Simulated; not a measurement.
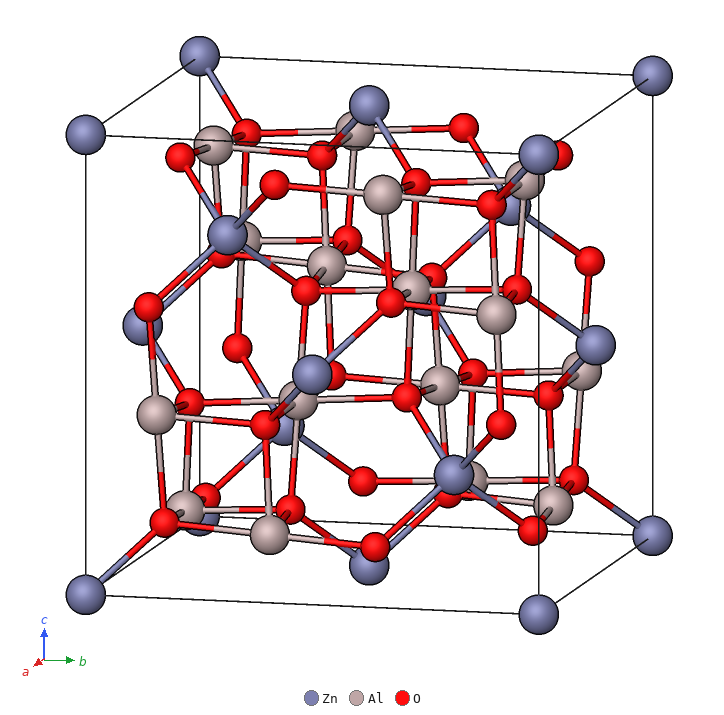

The structure above is drawn in ball-and-stick style and viewed slightly off an axis. The conventional unit cell is outlined; an atom on or near a face, edge or corner is repeated at each equivalent position. Cell: a = 8.15 Å, b = 8.15 Å, c = 8.15 Å, α = 90.00°, β = 90.00°, γ = 90.00°.

About the cell: it is a structure as deposited in the Crystallography Open Database, scaled to 102.2 % of the listed volume, and it is unrelaxed. An electronic-structure calculation with the program was run on it.

### Characterise what is shown.

The solid is Al2ZnO4. Space group Fd-3m (No. 227), lattice face-centred cubic. This arrangement goes by the name spinel. Atoms per cell: 56 (16 Al, 8 Zn, 32 O). About every Zn there are four O in a tetrahedral arrangement at about 2.0 Å. The neighbours of Al are six O in a distorted octahedral arrangement at about 1.9 Å. O is coordinated by three Al and one Zn in a distorted tetrahedral arrangement (about 1.9 Å to Al, 2.0 Å to Zn). The bonds build a three-dimensional framework.

Level of theory: DFT, PAW plane waves, r2SCAN. Settings were a 500 eV plane-wave basis, k-points about 0.22 Å⁻¹ apart, Fermi-Dirac smearing of 0.1 eV, no spin polarisation.

### What does the calculation say: metal or gapped?

An insulator at this level, with a gap of 4.59 eV on the k-mesh.

### What does a Bader analysis give?

Al +2.58 e; Zn +1.33 e; O -1.63 e.

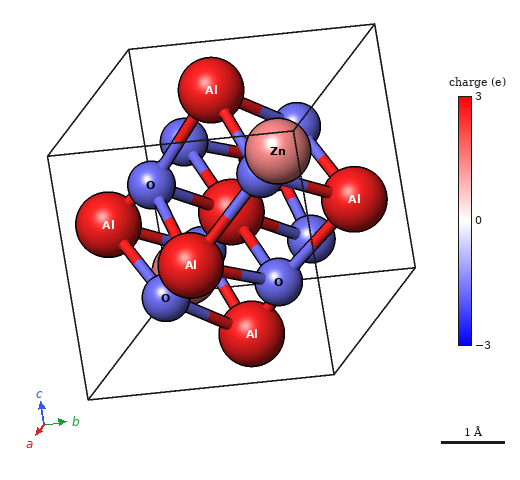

The atoms coloured by those charges. The run's cell of 14 atoms is drawn, so axes and origin can differ from the first picture.

### Can this geometry be taken as optimised?

No. The largest force is 0.18 eV/Å, on O. The pressure is -5.2 GPa, so the cell would contract.

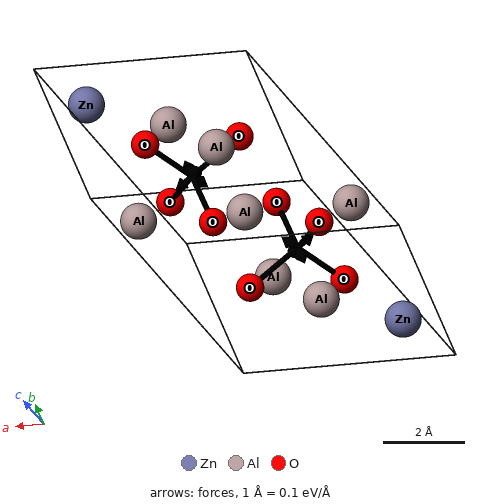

The forces as arrows. The run's cell of 14 atoms is drawn, so axes and origin can differ from the first picture.

The run behind this (14 atoms in its input) took 2.5 min (wall time) on one thread (processor not recorded). The program was a development build.
